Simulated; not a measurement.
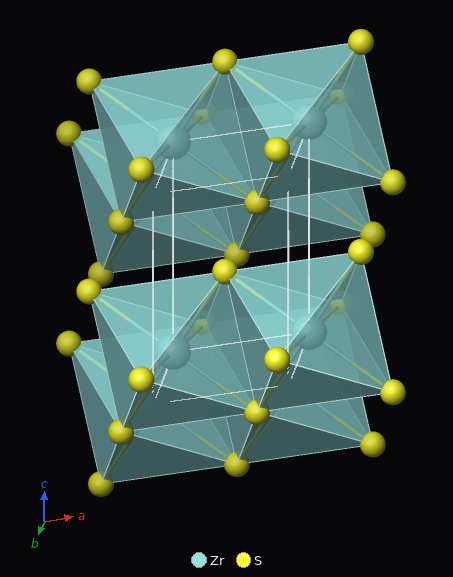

A polyhedral rendering, viewed from a general direction. The conventional unit cell is outlined; an atom on or near a face, edge or corner is repeated at each equivalent position. A few atoms beyond the faces are included.

The stoichiometry is ZrS₂. The lattice is primitive hexagonal and the space group P-3m1 (No. 164). The structure is of the kind named cadmium iodide (CdI₂, 1T) type. Cell content 1 Zr, 2 S; Z = 1. The polyhedra are ZrS6 octahedra; they share edges. Each Zr has six S in an octahedral arrangement. The coordination shell of S holds three Zr in a trigonal pyramidal arrangement. Some metal-metal contacts may not be counted. The contacts within bonding distance build ZrS2 layers parallel to (001).

It goes back to a structure as deposited in the Crystallography Open Database. It was relaxed with DFT PBE+D3(BJ), scalar-relativistic, plane waves, PAW under a constraint or pressure on the cell, so some stress remains.

Cost: the PBE+D3(BJ) cell relaxation behind this (3 atoms in its input) took 11 s (wall time) on one thread of Intel Xeon Platinum 8488C (Sapphire Rapids), with a peak memory of 0.48 GiB. The host was shared, and the program was a development build.
